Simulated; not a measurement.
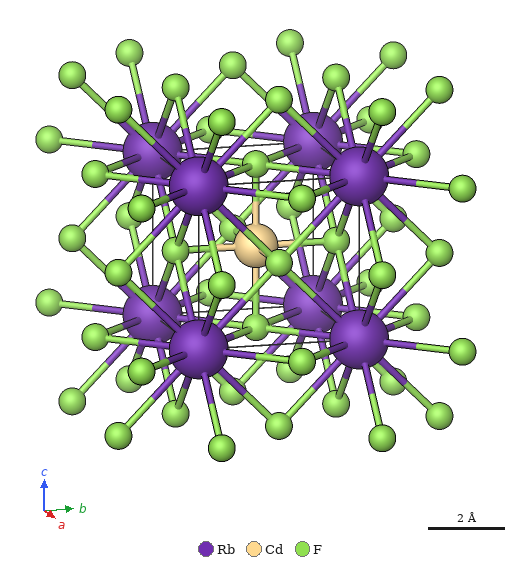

Reference structure: crystalline RbCdF₃ (built on the database structure type) at its r2SCAN-relaxed geometry. The picture is a ball-and-stick view of the cell of the calculation, seen slightly off an axis.

Theory: DFT, HSE06, plane waves, PAW. (plane-wave cutoff 420 eV; k-point mesh 4 × 4 × 4; occupations fixed; no spin polarisation)

Now this is done to it. The cell is strained by −2.0 % along c and +4.0 % across it (volume +6.0 %). The atoms and the free axis were relaxed with r2SCAN under that strain, and this is a single point on that geometry.

The input:
```yaml
crystal:
  lattice:
    - [4.5902950798, 0.0, 0.0]
    - [0.0, 4.5902950798, 0.0]
    - [0.0, 0.0, 4.3267438043]
  atoms:
    - { symbol: Rb, position: [0.0, 0.0, 0.0] }
    - { symbol: Cd, position: [0.5, 0.5, 0.5] }
    - { symbol: F, position: [0.0, 0.5, 0.5] }
    - { symbol: F, position: [0.5, 0.0, 0.5] }
    - { symbol: F, position: [0.5, 0.5, 0.0] }
kpoints:
  mp_grid: { grid: [4, 4, 4] }
  band_path:
    path: [[0.0, 0.0, 0.0], [0.0, 0.5, 0.0], [0.5, 0.5, 0.0], [0.5, 0.5, 0.5]]
    npoints: 1
hamiltonian:
  xc: hse06
scf:
  occupations: { method: fixed }
  n_extra_bands: 5
output:
  forces: true
  stress: true
  eigenvalues: true
```

Launched with:
```bash
dft run input.yaml --threads 4 --pin off --max-ram 4608MiB --backend cpu --events-out ev --progress --plain --runs-dir out
```

What is the effect?

Answer. The energy rises by 11.9 meV per atom. The pressure goes from 1.3 to −1.7 GPa. The principal stresses (compression positive) are 1.1 GPa along c and −3.1 GPa across it. All forces vanish by symmetry. Among the bonded contacts that change: F–Rb 3.122 → 3.154 to 3.246 Å, Cd–F 2.207 → 2.163 to 2.295 Å. The space group (tolerance 0.01 Å) goes from Pm-3m (No. 221) to P4/mmm (No. 123).

Drawn alike, the variant:

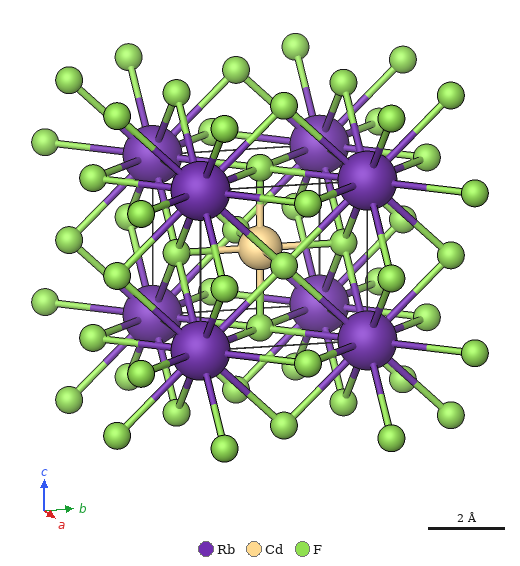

Of two timed runs behind this (HSE06 single point; inputs of 5 atoms), the shorter took 25 s of wall time and the longer 31 s, on 4 threads of Arm Neoverse V1. The hosts were shared with other jobs. The program was a development build.
